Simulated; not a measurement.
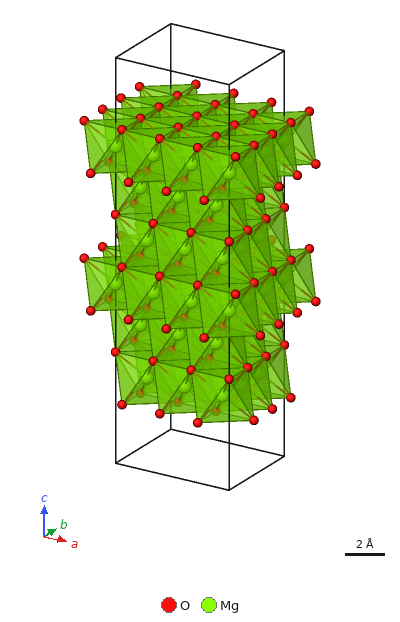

**Figure 1.** The structure as given in the input (polyhedral view of the 3 × 3 repeat of the cell, with the vacuum cut short, seen slightly off an axis; polyhedra are completed across the faces of the cell). An atom can appear more than once, as a periodic image.

## Mg6O7: single-point calculation (part 1 of 2)

System: Mg6O7 (slab, 13 atoms in the cell).
Method: DFT PBE, scalar-relativistic, plane waves, PAW, no spin polarisation.

The structure derives from an entry of the Crystallography Open Database. It belongs to a series of runs on one base structure; here: repeats removed: -1.

## Output
```
Engine: dft, aarch64-unknown-linux-gnu
Pseudopotentials: kind: paw
Pseudopotential: O, paw, valence charge 6, recommended cutoff 420 eV (normal), O.paw
Pseudopotential: Mg, paw, valence charge 10, recommended cutoff 420 eV (normal), Mg.paw
Functional definition: PBE
  parameter kappa = 0.804
  parameter beta = 0.06672455060314922
  exchange = pbe_x(kappa = kappa, mu = beta*pi^2/3)
  correlation = pbe_c(beta = beta)
Crystal: 13 atoms, lattice volume = 232.993 Å³
Basis set: ecut = 420 eV, 4407 PW (Γ), exchange–correlation on 48×48×400 points (8 copies of the dense FFT grid, shifted against one another)
Bands: 64, of which v1, the nominal top of the filled ones, is band 51 counted from 1 (50 counted from 0)
Symmetry: 6 space group operations
k-points: 12 of 81 (time reversal used)
Non-local potential: O, projectors of the file, l = 0: 2, l = 1: 2, l = 2: 1
Non-local potential: Mg, projectors of the file, l = 0: 3, l = 1: 2, l = 2: 1
PAW form: soft (Blöchl's): semilocal exchange-correlation on the pseudo side does not see the compensation charge
PAW one-centre angular grid: O, 110 points (default); XC on 64 Gauss nodes
PAW one-centre angular grid: Mg, 110 points (default); XC on 64 Gauss nodes
Initial density: superposition of atomic densities (neutral atoms: chi_scale 0, normalization atom), corrected by the library's trained network
Initial wavefunctions: pseudopotential atomic-orbital guess
Functional: x = pbe(κ = 0.804, μ = 0.2195149727645171), c = pbe(β = 0.06672455060314922)
SCF iter   1: F=—  HF=-15525.666018 eV  |F-HF|=—  |Δ(HF+E_count)|=         —  Δρ=9.49e-3  dr2=4.99e-1  ethr=1.77e-3  p=-0.000 e·Å  D=-2.00e-14 V/Å  ΔV_dip=0.00 eV  dr2_dipole=4.53e-6  V_vac-E_F(+/−)=9.81/9.81 eV  ⟨swp⟩=11.2  Hψ=4374  notcnv=0  defer=29
efield: sawtooth ramp at fractional position 0.9800 (placed from the atoms, in the widest stretch of the axis that holds none; the zero of the levels goes with the place), width 0.0400; the density the first Hamiltonian is built on has a dipole p = -0.000 e·Å; the dipole correction subtracts the counter field D = -2.00e-14 V/Å, which shifts the + side's vacuum level by +0.00 eV against the − side's; the planar-averaged density in the ramp window peaks in size at 1.7e-5 e/Å³
preconditioner: auto → LDOS  [metal: Δε(μ)=0.040 eV  Ē_g=14.644 eV  σ=0.050 eV  W_gap=0.42  n_scr=22 (ndim 8)  ℏωp=17.9 eV  f_vac=0.433  D(μ)=9.77/eV (n_scr^D=104)  β→1.0]
SCF iter   2: F=—  HF=-15525.985903 eV  |F-HF|=—  |Δ(HF+E_count)|=   3.20e-1  Δρ=4.76e-2  dr2=4.41e1  ethr=4.90e-4  p=0.000 e·Å  D=3.18e-5 V/Å  ΔV_dip=-0.00 eV  dr2_dipole=6.15e-6  V_vac-E_F(+/−)=9.76/9.76 eV  ⟨swp⟩=3.4  Hψ=1240  notcnv=0  defer=84  recentre
SCF iter   3: F=—  HF=-15525.651795 eV  |F-HF|=—  |Δ(HF+E_count)|=   3.34e-1  Δρ=8.15e-3  dr2=4.72e-1  ethr=4.90e-4  p=0.000 e·Å  D=6.53e-6 V/Å  ΔV_dip=-0.00 eV  dr2_dipole=1.96e-6  V_vac-E_F(+/−)=9.85/9.85 eV  ⟨swp⟩=3.3  Hψ=1192  notcnv=0  defer=74
SCF iter   4: F=—  HF=-15525.642674 eV  |F-HF|=—  |Δ(HF+E_count)|=   9.12e-3  Δρ=6.40e-3  dr2=3.98e-1  ethr=4.63e-4  p=-0.000 e·Å  D=-8.70e-6 V/Å  ΔV_dip=0.00 eV  dr2_dipole=3.56e-8  V_vac-E_F(+/−)=9.89/9.89 eV  ⟨swp⟩=1.9  Hψ=900  notcnv=0  defer=79
SCF iter   5: F=—  HF=-15525.627126 eV  |F-HF|=—  |Δ(HF+E_count)|=   1.55e-2  Δρ=4.88e-3  dr2=3.02e-1  ethr=3.90e-4  p=-0.000 e·Å  D=-1.35e-5 V/Å  ΔV_dip=0.00 eV  dr2_dipole=3.41e-10  V_vac-E_F(+/−)=9.94/9.94 eV  ⟨swp⟩=1.7  Hψ=744  notcnv=0  defer=79
SCF iter   6: F=—  HF=-15525.616992 eV  |F-HF|=—  |Δ(HF+E_count)|=   1.01e-2  Δρ=5.45e-3  dr2=2.78e-1  ethr=2.96e-4  p=-0.000 e·Å  D=-1.49e-5 V/Å  ΔV_dip=0.00 eV  dr2_dipole=2.59e-6  V_vac-E_F(+/−)=9.93/9.93 eV  ⟨swp⟩=1.7  Hψ=761  notcnv=0  defer=79
SCF iter   7: F=—  HF=-15525.600123 eV  |F-HF|=—  |Δ(HF+E_count)|=   1.69e-2  Δρ=3.64e-3  dr2=1.81e-1  ethr=2.73e-4  p=-0.000 e·Å  D=-1.40e-5 V/Å  ΔV_dip=0.00 eV  dr2_dipole=5.27e-6  V_vac-E_F(+/−)=9.96/9.96 eV  ⟨swp⟩=1.3  Hψ=874  notcnv=0  defer=79
SCF iter   8: F=—  HF=-15525.577706 eV  |F-HF|=—  |Δ(HF+E_count)|=   2.24e-2  Δρ=2.92e-3  dr2=8.98e-2  ethr=1.78e-4  p=-0.000 e·Å  D=-4.10e-6 V/Å  ΔV_dip=0.00 eV  dr2_dipole=2.12e-6  V_vac-E_F(+/−)=9.95/9.95 eV  ⟨swp⟩=2.2  Hψ=896  notcnv=0  defer=83
SCF iter   9: F=—  HF=-15525.573221 eV  |F-HF|=—  |Δ(HF+E_count)|=   4.48e-3  Δρ=2.51e-3  dr2=6.43e-2  ethr=8.80e-5  p=-0.000 e·Å  D=-3.14e-6 V/Å  ΔV_dip=0.00 eV  dr2_dipole=1.48e-6  V_vac-E_F(+/−)=9.95/9.95 eV  ⟨swp⟩=1.4  Hψ=885  notcnv=0  defer=83
SCF iter  10: F=—  HF=-15525.566826 eV  |F-HF|=—  |Δ(HF+E_count)|=   6.40e-3  Δρ=1.85e-3  dr2=2.91e-2  ethr=6.31e-5  p=0.000 e·Å  D=6.59e-6 V/Å  ΔV_dip=-0.00 eV  dr2_dipole=6.08e-6  V_vac-E_F(+/−)=9.94/9.94 eV  ⟨swp⟩=2.2  Hψ=787  notcnv=0  defer=83
SCF iter  11: F=—  HF=-15525.561874 eV  |F-HF|=—  |Δ(HF+E_count)|=   4.95e-3  Δρ=9.25e-4  dr2=2.15e-3  ethr=2.85e-5  p=0.000 e·Å  D=1.58e-5 V/Å  ΔV_dip=-0.00 eV  dr2_dipole=2.63e-6  V_vac-E_F(+/−)=9.92/9.92 eV  ⟨swp⟩=2.3  Hψ=927  notcnv=0  defer=84
SCF iter  12: F=—  HF=-15525.561851 eV  |F-HF|=—  |Δ(HF+E_count)|=   2.32e-5  Δρ=7.71e-4  dr2=1.64e-3  ethr=2.11e-6  p=0.000 e·Å  D=9.84e-6 V/Å  ΔV_dip=-0.00 eV  dr2_dipole=3.29e-6  V_vac-E_F(+/−)=9.92/9.92 eV  ⟨swp⟩=2.2  Hψ=1032  notcnv=0  defer=82
SCF iter  13: F=—  HF=-15525.561919 eV  |F-HF|=—  |Δ(HF+E_count)|=   6.85e-5  Δρ=6.90e-4  dr2=1.05e-3  ethr=1.60e-6  p=0.000 e·Å  D=1.32e-5 V/Å  ΔV_dip=-0.00 eV  dr2_dipole=1.65e-5  V_vac-E_F(+/−)=9.92/9.92 eV  ⟨swp⟩=2.0  Hψ=905  notcnv=0  defer=82
SCF iter  14: F=—  HF=-15525.561877 eV  |F-HF|=—  |Δ(HF+E_count)|=   4.24e-5  Δρ=4.19e-4  dr2=4.54e-4  ethr=1.03e-6  p=-0.000 e·Å  D=-6.86e-6 V/Å  ΔV_dip=0.00 eV  dr2_dipole=7.11e-5  V_vac-E_F(+/−)=9.92/9.92 eV  ⟨swp⟩=2.2  Hψ=947  notcnv=0  defer=82
SCF iter  15: F=—  HF=-15525.561908 eV  |F-HF|=—  |Δ(HF+E_count)|=   3.13e-5  Δρ=2.45e-4  dr2=8.71e-5  ethr=4.45e-7  p=0.000 e·Å  D=7.49e-6 V/Å  ΔV_dip=-0.00 eV  dr2_dipole=1.35e-5  V_vac-E_F(+/−)=9.92/9.92 eV  ⟨swp⟩=2.0  Hψ=940  notcnv=0  defer=82
SCF iter  16: F=—  HF=-15525.561864 eV  |F-HF|=—  |Δ(HF+E_count)|=   4.39e-5  Δρ=6.82e-5  dr2=1.07e-5  ethr=8.54e-8  p=-0.000 e·Å  D=-2.88e-6 V/Å  ΔV_dip=0.00 eV  dr2_dipole=5.14e-6  V_vac-E_F(+/−)=9.91/9.91 eV  ⟨swp⟩=1.8  Hψ=729  notcnv=0  defer=82
SCF iter  17: F=—  HF=-15525.561874 eV  |F-HF|=—  |Δ(HF+E_count)|=   9.17e-6  Δρ=5.84e-5  dr2=9.55e-6  ethr=1.05e-8  p=-0.000 e·Å  D=-1.14e-6 V/Å  ΔV_dip=0.00 eV  dr2_dipole=2.07e-6  V_vac-E_F(+/−)=9.91/9.91 eV  ⟨swp⟩=2.1  Hψ=930  notcnv=0  defer=82
SCF iter  18: F=—  HF=-15525.561875 eV  |F-HF|=—  |Δ(HF+E_count)|=   1.23e-6  Δρ=1.39e-5  dr2=1.38e-6  ethr=9.36e-9  p=-0.000 e·Å  D=-7.44e-7 V/Å  ΔV_dip=0.00 eV  dr2_dipole=1.04e-6  V_vac-E_F(+/−)=9.91/9.91 eV  ⟨swp⟩=1.2  Hψ=688  notcnv=0  defer=82
SCF iter  19: F=—  HF=-15525.561875 eV  |F-HF|=—  |Δ(HF+E_count)|=   2.13e-7  Δρ=1.13e-5  dr2=4.95e-7  ethr=1.35e-9  p=-0.000 e·Å  D=-2.10e-8 V/Å  ΔV_dip=0.00 eV  dr2_dipole=2.50e-7  V_vac-E_F(+/−)=9.91/9.91 eV  ⟨swp⟩=1.9  Hψ=879  notcnv=0  defer=82
SCF iter  20: F=-15525.561875 eV  HF=-15525.561875 eV  |F-HF|=5.19e-8  |Δ(HF+E_count)|=   8.49e-8  Δρ=3.66e-6  dr2=7.14e-8  ethr=9.80e-11  p=0.000 e·Å  D=3.76e-7 V/Å  ΔV_dip=-0.00 eV  dr2_dipole=3.68e-8  V_vac-E_F(+/−)=9.91/9.91 eV  ⟨swp⟩=20.3  Hψ=6847  notcnv=0
SCF 1 converged in 20 iterations: F = -15525.561875 eV  dr2 = 7.14e-8
  greatest PAW one-centre occupation: 1.000 electrons in one spin orbital (limit 2), on the Mg atom at site 3 (counted from 0), in its partial waves of l = 0
```

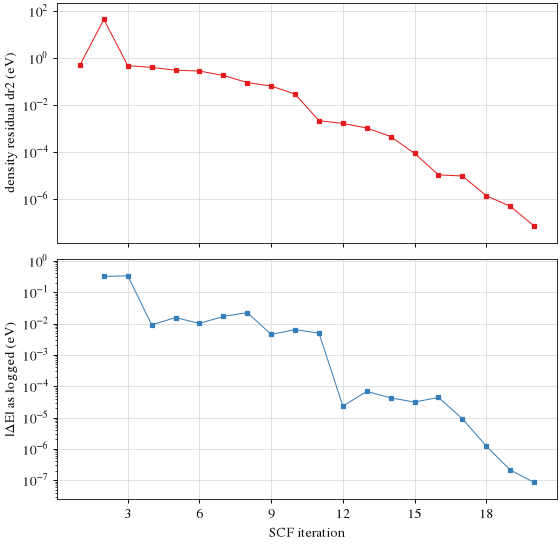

**Figure 2.** Convergence of the self-consistent field: density residual dr2 and size of the energy change against the SCF iteration. The residual comes down, with one marked jump up, by a factor of about 90, at step 2.

```
WARN: The output density's exchange-correlation potential varies sharply where the density is thin. Do not read a vacuum level from v_tot or v_xc, or from such a field of the output density. On a cell that repeats whose density bears no net charge and no dipole along the vacuum's axis use v_es (v_loc + v_h of the components); under efield.dipole_correction with no amplitude use v_es + v_field, which holds any external_charges[].barrier, or the levels of the report's work_function block, which leave it out; under a non-zero efield.amplitude the vacuum is tilted and has no level; on a cell that repeats and bears such a dipole with no correction it is tilted too, and efield.dipole_correction with no amplitude gives each side of its ramp a level where efield: is served; in a cell that repeats whose density bears a net charge (total_charge, or a fill off its count) it is curved and has none; of a slab under crystal.periodic whose density bears no net charge use v_es, which has a level on each side, short of where the two are joined; of another it falls or rises all the way out and has none; of a slab beside external_charges read slab_vacuum_level instead, which it has where they leave it neutral. The grid or the basis barely resolves most such structure, and the values can differ between equally converged runs; as a rule a tighter scf.convergence.dr2_threshold does not remove it. Where the density itself ripples (under the LDA too) a higher basis.ecutwfc lessens it. The files hold the spikes' plane waves up to the density's cutoff. Files: v_tot_of_output_density and the like, and their columns of v_z.tsv (output.write_potential); v_xc_of_output_density and the like, and their columns of v_comp_z.tsv (output.write_potential_components). Measured: with its Gaussian average of σ = 0.25 Å subtracted twice, the exchange-correlation potential is over 0.1 eV at 212 of the grid points where the equally averaged density (valence and model cores) is under 1e-3 e/Å³, and 0.196 eV at the most among them, at an averaged density of 6.2e-7 e/Å³. The input density's (outcome.potential() and, of a run that writes arrays, v_tot and v_xc) is over 0.1 eV, so measured, at 268 points of its own thin density, 0.159 eV at the most. See output.write_potential in the manual, Limitations
SCF converged after 20 iterations
Free energy (F): -15525.561875 eV
Harris-Foulkes:  -15525.561875 eV  (|F-HF|=5.19e-8)
Internal energy: -15525.539332 eV  (E = F + TS)
E sigma→0 (E₀):  -15525.550604 eV
Entropy (-TS):   -0.022543 eV (-1.734 meV/atom)
Fermi energy:    -0.540026 eV
Dipole field:    D = -0.000239 V/Å  (p = -0.000307 e·Å, saw-weighted, corrected)
Work function:   Φ+ = 9.9164 eV   Φ− = 9.9093 eV
Levels:          The Fermi level and band energies are counted from a zero that moves with the ramp; work functions are not
--- Per-component energies (eV) ---
  E_band       = -2648.672777
  E_kinetic    = 1692.124128
  E_local      = -143738.578113  (includes V_loc(G=0)·N_el)
  E_nonlocal   = 906.005050
  E_hartree    = 69897.823820
  E_xc         = -698.445311
  E_vxc        = -894.004510  (∫ρ·V_xc dr)
  E_paw        = -2856.561622  (= ΣΔE_a)
  E_vpaw       = -409.868137  (= ΣTr[D̂ρ^β])
  E_aug_tail   = 0.016912  (compensation charges beyond the density's cutoff)
  E_efield     = 0.000000  (sawtooth field / dipole correction)
  E_vefield    = 0.000000  (∫n·V_field dr)
  E_ewald      = 59272.075805
  E_smearing   = -0.022543  (= −TS)
  E_closure    = -0.000000  (closes the sum)
  Σ components = -15525.561875   (vs F -15525.561875, Δ=0.00e0)
```

Time and hardware: the PBE single point behind this (13 atoms in its input) took 34 s of wall time on one thread of Arm Neoverse V2, with a peak memory of 0.45 GiB. Command: `dft run input.yaml --threads 1 --pin off --max-ram 2560MiB --backend cpu --events-out ev --progress --plain --runs-dir out`. The host was shared, so the time is rough. The program was a development build.
